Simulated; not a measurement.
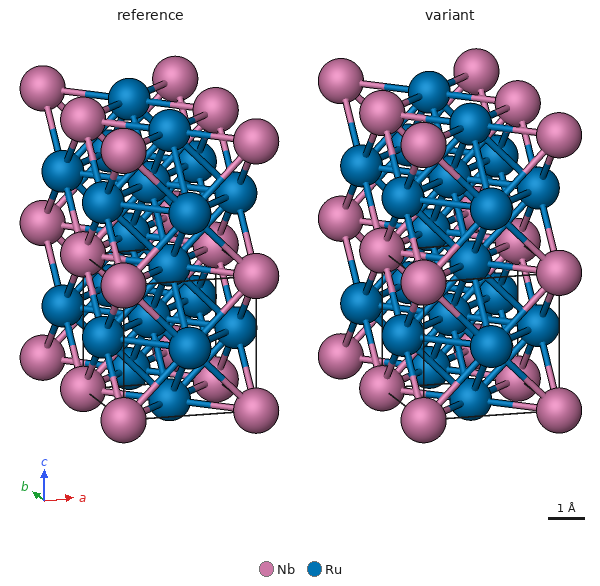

Left: a symmetric starting cell of NbRu3. Right: the same structure after one change, at the same scale. Style: ball-and-stick. Shown: the cell of the calculation, repeated 1 × 2 × 2 with one cell outlined, slightly off an axis.

Computed with DFT PBEsol, scalar-relativistic, plane waves, PAW. Settings: plane-wave cutoff 420 eV; k-point mesh 12 × 12 × 12; occupations gaussian; smearing width 0.1 eV; no spin polarisation.

### What distinguishes the right structure from the left one?

All lengths are scaled by +2.2 % (volume +6.7 %), the atoms keeping their fractional coordinates. No relaxation follows. The starting cell wasn't computed here and needn't be at equilibrium, so the pressure needn't be due to the change alone.

### How do the computed properties respond?

The pressure is −21.2 GPa (not all of it need come from the change, since the unchanged cell can be under pressure at this level too). All forces vanish by symmetry. Some distances before and after: Nb–Ru 2.744 → 2.804 Å, Ru–Ru 2.744 → 2.804 Å. The space group stays Pm-3m (No. 221).

Time and hardware: the PBEsol single point behind this (4 atoms in its input) took 19 s on one thread (processor not recorded). Command: `dft run input.yaml --threads 1 --pin off --max-ram 1331MiB --backend cpu --events-out ev --progress --plain --runs-dir out`. The program was a development build.
